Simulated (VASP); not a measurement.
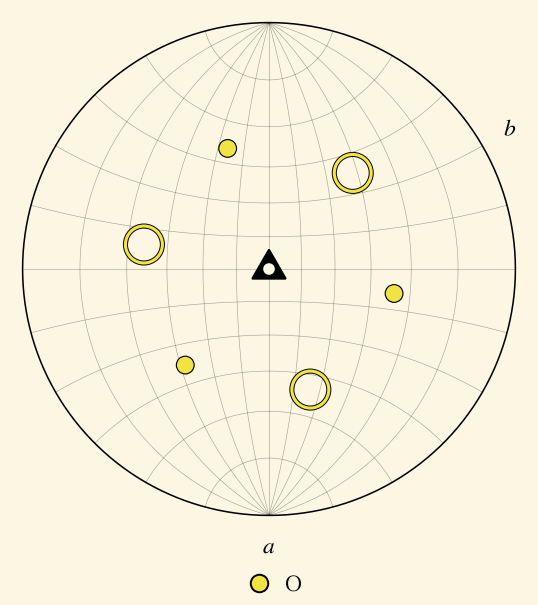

Crystal: TaAgO₃, a cell listed in the Materials Project, as set up for an electronic-structure calculation. Directions from one tantalum atom at (0, 0, 1/2) to its bonded neighbours, in stereographic projection down c (filled: above the plane of the page or in it, open: below). Geometry calculated from the standardised cell; symmetry tolerance 0.002 Å.

Neighbours are counted up to 2.57 Å for O; other elements are left out. The symmetry elements of the site are drawn in: heavy lines are mirror planes (a heavy rim: a mirror in the plane of the page); lens, triangle, square and hexagon are 2-, 3-, 4- and 6-fold axes, a lens in an open square is −4, a triangle in an open hexagon −6; thin dashed diameters join the ends of axes that lie in the page; a small open circle marks inversion.

```yaml
crystal:
  lattice:
    - [5.57566, 0.00000, 0.00000]
    - [-2.78783, 4.82866, 0.00000]
    - [0.00000, 0.00000, 13.93334]
  atoms:
    - { symbol: Ta, position: [0.00000, 0.00000, 0.50000] }
    - { symbol: Ta, position: [0.66667, 0.33333, 0.33333] }
    - { symbol: Ag, position: [0.00000, 0.00000, 0.25000] }
    - { symbol: Ag, position: [0.33333, 0.66667, 0.41667] }
    - { symbol: O, position: [0.88986, 0.22319, 0.41667] }
    - { symbol: O, position: [0.33333, 0.11014, 0.41667] }
    - { symbol: O, position: [0.77681, 0.66667, 0.41667] }
    - { symbol: O, position: [0.00000, 0.55653, 0.25000] }
    - { symbol: O, position: [0.44347, 0.44347, 0.25000] }
    - { symbol: O, position: [0.55653, 0.00000, 0.25000] }
    - { symbol: Ta, position: [0.66667, 0.33333, 0.83333] }
    - { symbol: Ta, position: [0.33333, 0.66667, 0.66667] }
    - { symbol: Ag, position: [0.66667, 0.33333, 0.58333] }
    - { symbol: Ag, position: [0.00000, 0.00000, 0.75000] }
    - { symbol: O, position: [0.55653, 0.55653, 0.75000] }
    - { symbol: O, position: [0.00000, 0.44347, 0.75000] }
    - { symbol: O, position: [0.44347, 0.00000, 0.75000] }
    - { symbol: O, position: [0.66667, 0.88986, 0.58333] }
    - { symbol: O, position: [0.11014, 0.77681, 0.58333] }
    - { symbol: O, position: [0.22319, 0.33333, 0.58333] }
    - { symbol: Ta, position: [0.33333, 0.66667, 0.16667] }
    - { symbol: Ta, position: [0.00000, 0.00000, 0.00000] }
    - { symbol: Ag, position: [0.33333, 0.66667, 0.91667] }
    - { symbol: Ag, position: [0.66667, 0.33333, 0.08333] }
    - { symbol: O, position: [0.22319, 0.88986, 0.08333] }
    - { symbol: O, position: [0.66667, 0.77681, 0.08333] }
    - { symbol: O, position: [0.11014, 0.33333, 0.08333] }
    - { symbol: O, position: [0.33333, 0.22319, 0.91667] }
    - { symbol: O, position: [0.77681, 0.11014, 0.91667] }
    - { symbol: O, position: [0.88986, 0.66667, 0.91667] }
```

> How many neighbours are there, and at what angles?

6: 6 O at 2.01 Å. Angles between bonds: 90° (12×), 180° (3×).

> What is the site's symmetry in the crystal?

Point group -3 (S6), order 6: one threefold axis, an inversion centre. In R-3c, No. 167, hexagonal axes this is Wyckoff position 6b.

The PBE single point behind this (10 atoms in its input) needed 2.1 min (wall time) on one MPI rank of Intel Xeon 6975P-C (Granite Rapids). Command: `mpirun -np 1 vasp_std > vasp.out`. The host was shared, so the time is rough.
